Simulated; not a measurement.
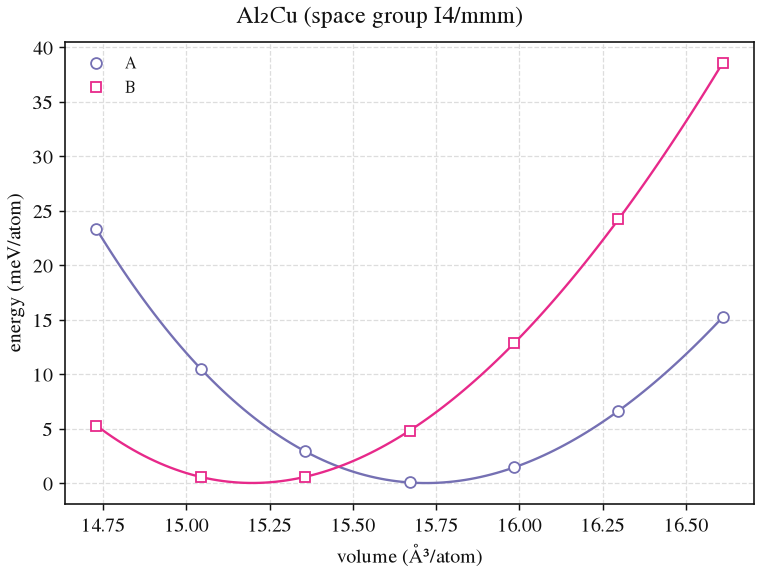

The figure shows the energy against volume, with one curve for each functional, for Al₂Cu (space group I4/mmm). The labels are replaced by letters. In alphabetical order the cases are: LDA; r2SCAN.

How it was computed, with an electronic-structure code: plane-wave DFT, no spin polarisation; energies at scaled volumes of the given cell, shape and fractions fixed, counted from the fit's minimum, third-order Birch-Murnaghan fit. All runs: no spin polarisation.

- k mesh: 9×9×9
- occupations: Fermi–Dirac
- smearing width: 0.05 eV
- potentials: built-in PAW

Which letter stands for which functional?

A: r2SCAN; B: LDA.

Keep in mind: the atomic fractions, and in a volume scan the shape, are frozen while scaling, which makes layered, chain and framework solids too stiff.

Run times: 16 timed runs behind this (inputs of 3 atoms) needed 1.9 to 42 s of wall time each (median 5.1 s), on 2 threads of Arm Neoverse V1. The hosts were shared, and the program was a development build.
